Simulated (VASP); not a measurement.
## Energy of MoS2 along an even scaling of the cell

System: MoS2 (3 atoms in the cell).
Method: Kohn-Sham DFT of a periodic cell, PBE, VASP PAW PBE potentials, recommended, no spin polarisation (VASP 6.6.1).

The 7 runs differ only in the geometry, by an even scaling of the cell at fixed fractional positions. The structure derives from an entry of the Crystallography Open Database.

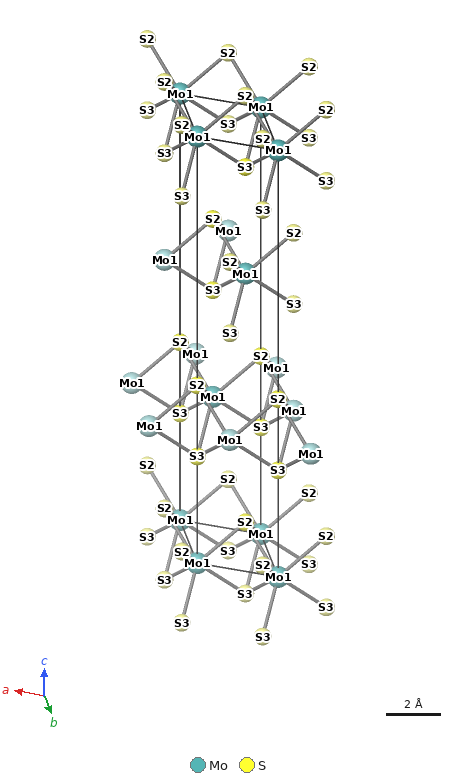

Figure 1. The structure of run 4 (ball-and-stick view of the cell 3 times as large as that of the calculation, set on its symmetry axes, seen at an oblique angle; neighbours outside the cell are drawn fainter; atoms are numbered from 1 in the order of the input).

**INCAR of run 4**
```
ALGO     = Normal         # electronic algorithm
EDIFF    = 1E-7           # SCF threshold, eV
ENCUT    = 520            # plane-wave cutoff, eV
GGA      = PE             # functional
ISIF     = 2              # what is computed and relaxed
ISMEAR   = -1             # smearing method
LASPH    = True           # aspherical terms in the spheres
LCHARG   = False          # write CHGCAR
LREAL    = False          # projectors in reciprocal space
LWAVE    = False          # write WAVECAR
NBANDS   = 20             # bands
NELM     = 100            # most SCF steps
PREC     = Accurate       # precision mode
SIGMA    = 0.05           # smearing width, eV
```

**KPOINTS of run 4**
```
k-points
0
Gamma
  10 10 10
```

**POSCAR of run 4**
```
MoS2
1.0
    1.5800000000      0.9122134253      6.1500000000
   -1.5800000000      0.9122134253      6.1500000000
    0.0000000000     -1.8244268506      6.1500000000
Mo S
1 2
Direct
    0.0000000000      0.0000000000      0.0000000000
    0.4170000000      0.4170000000      0.4170000000
    0.2500000000      0.2500000000      0.2500000000
```

Command:
```bash
cat potpaw_PBE.64/Mo_sv/POTCAR potpaw_PBE.64/S/POTCAR > POTCAR
mpirun -np 1 vasp_std > vasp.out
```

Run 6 has the same physical settings and fractional positions; its lattice vectors (Å) are:
```
   1.600792    0.924218    6.230930
  -1.600792    0.924218    6.230930
   0.000000   -1.848435    6.230930
```

**Results, with one run withheld**

| run | volume per atom (Å³) | free energy per atom, from the lowest run given (meV) | pressure (GPa) | gap on the mesh (eV) |
| --- | --- | --- | --- | --- |
| 1 | 16.664 | 79.45 | 16.74 | 0.91 |
| 2 | 17.019 | 47.05 | 12.49 | 0.93 |
| 3 | 17.373 | 23.58 | 8.66 | 0.95 |
| 4 | 17.728 | 8.17 | 5.21 | 0.97 |
| 5 | 18.083 | 0.00 | 2.10 | 0.98 |
| 6 | 18.437 | ? | ? | ? |
| 7 | 18.792 | 2.60 | −3.22 | 1.00 |

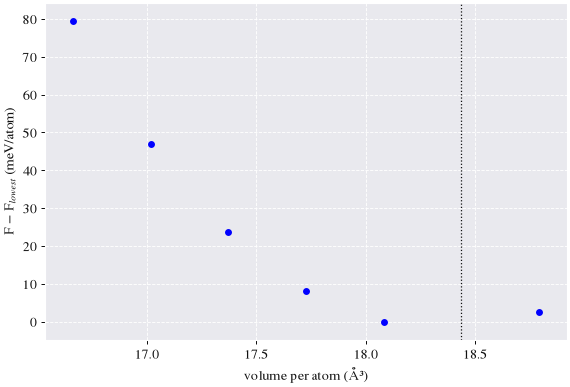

Figure 2. Free energy per atom of the runs given; the dotted line marks run 6.

Fit the runs given and predict run 6.

A cubic polynomial in V^(−2/3) (the Birch–Murnaghan form), fitted to the 6 runs given, misses them by at most 0.02 meV per atom. With x = V^(−2/3) − 0.14787 Å⁻², it reads F = 13.407 + 7353 x + 8.927e+05 x² + 1.0894e+06 x³ (meV per atom). At run 6 it gives −1.65 meV per atom, and the run itself gives −1.64. The slope of the fit gives a pressure −dF/dV of −0.63 GPa there, and the run prints −0.70 GPa. The two needn't agree exactly: the fit is approximate, and the printed stress carries an error of its own. The fit has its minimum at 18.354 Å³ per atom, where V d²F/dV² gives 141 GPa. Cell shape and fractional positions are held, so this is the stiffness under even scaling; the relaxed bulk modulus wasn't computed and can be far lower in a crystal of layers, chains or molecules like this one. The gap on the mesh goes, without turning, from 0.91 eV in run 1 to 1.00 eV in run 7; run 6 has 0.99 eV. These are gaps of this functional on this mesh, which can miss the band edges; they aren't the measured gap.

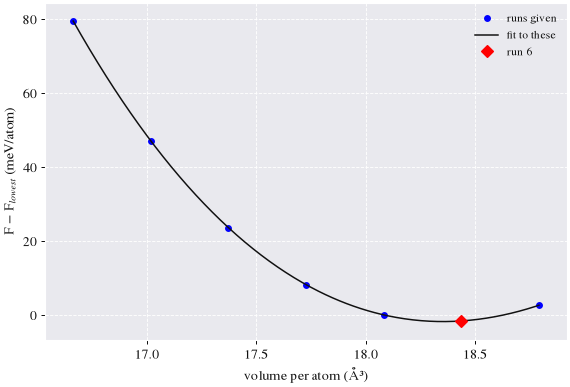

Figure 3. The fit and the withheld run.

**OSZICAR and lines of OUTCAR (run 6)**
```
N       E                     dE             d eps       ncg     rms          rms(c)
DAV:   1     0.179181886160E+03    0.17918E+03   -0.13458E+04  4696   0.123E+03
DAV:   2    -0.159670199546E+02   -0.19515E+03   -0.18980E+03  5684   0.311E+02
DAV:   3    -0.232640877388E+02   -0.72971E+01   -0.72256E+01  5740   0.563E+01
DAV:   4    -0.233481312566E+02   -0.84044E-01   -0.83995E-01  5724   0.645E+00
DAV:   5    -0.233494570750E+02   -0.13258E-02   -0.13257E-02  5752   0.793E-01    0.230E+01
DAV:   6    -0.222521937947E+02    0.10973E+01   -0.11690E+01  4860   0.202E+01    0.879E+00
DAV:   7    -0.219175029467E+02    0.33469E+00   -0.42358E+00  4716   0.117E+01    0.563E+00
DAV:   8    -0.218190393573E+02    0.98464E-01   -0.51913E-01  5312   0.439E+00    0.171E+00
DAV:   9    -0.218201576043E+02   -0.11182E-02   -0.20926E-02  5324   0.907E-01    0.576E-01
DAV:  10    -0.218191084146E+02    0.10492E-02   -0.91737E-03  5216   0.637E-01    0.147E-01
DAV:  11    -0.218191015521E+02    0.68625E-05   -0.46513E-04  5456   0.150E-01    0.495E-02
DAV:  12    -0.218190782834E+02    0.23269E-04   -0.10812E-04  5380   0.666E-02    0.364E-02
DAV:  13    -0.218190997449E+02   -0.21462E-04   -0.35432E-05  4940   0.354E-02    0.952E-03
DAV:  14    -0.218190999930E+02   -0.24809E-06   -0.19383E-06  6244   0.821E-03    0.467E-03
DAV:  15    -0.218191000774E+02   -0.84436E-07   -0.88850E-07  5140   0.541E-03
   1 F= -.21819100E+02 E0= -.21819100E+02  d E =-.899662E-06
[... from OUTCAR:]
  free energy    TOTEN  =       -21.81910008 eV
  energy without entropy =      -21.81909918  energy(sigma->0) =      -21.81909963
 E-fermi :   7.5450     XC(G=0): -10.6328     alpha+bet :-13.0494
  free  energy   TOTEN  =       -21.8191000774 eV
  energy  without entropy=      -21.8190991778  energy(sigma->0) =      -21.81909963
```

Wall time of the runs with 3 atoms in the input: PBE equation of state (6 runs), 3.4 to 5.2 min each; PBE single point, 3.9 min. They ran on one MPI rank of Intel Xeon Platinum 8559C (Emerald Rapids). The times give a sense of scale, and aren't a controlled comparison. The hosts were shared with other jobs.
